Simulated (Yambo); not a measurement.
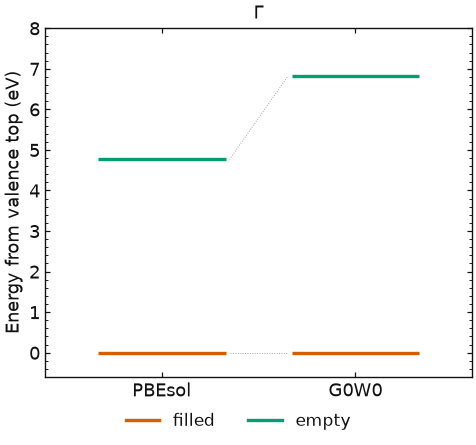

Levels at Γ in PBEsol and in G0W0, each set counted from its own valence top. Only the states that were corrected are drawn, so degenerate partners can be missing.

System: rocksalt LiBr, space group Fm-3m (No. 225), 2 atoms in the primitive cell; cubic a = 5.501 Å. Starting point: PBEsol, PseudoDojo 0.4.1 SR PBEsol standard, no spin polarisation, no spin-orbit coupling, 6×6×6 k mesh, 1007 eV cutoff, fixed occupations (Yambo 5.3.0). Many-body step: G0W0 with frequency dependence of W plasmon pole, bands in the response 155, bands in the self-energy 155, cutoff of the response matrix 5 Ry and cutoff of exchange and Vxc 74 Ry.

**By how much does the gap open?**

Over the k points that were corrected, the smallest gap goes from 4.76 eV in PBEsol (direct at Γ) to 6.81 eV in G0W0 (direct at Γ), a change of +2.05 eV (+43 %).

**What are the quasiparticle weights at the band edges?**

The quasiparticle weight (renormalisation factor) lies between 0.81 and 0.85 for the top filled and first empty levels.

| k point | PBEsol direct gap (eV) | G0W0 direct gap (eV) |
| --- | --- | --- |
| Γ | 4.76 | 6.81 |

Spin-orbit coupling is left out, which matters for Br. Bands, cutoffs and mesh are finite, so these values aren't at the basis limit.

Cost: the Yambo run behind this (2 atoms in its input) needed 8.9 min of wall time on one thread of Arm Neoverse V1. The host was shared with other jobs. The ground-state run before it isn't counted.
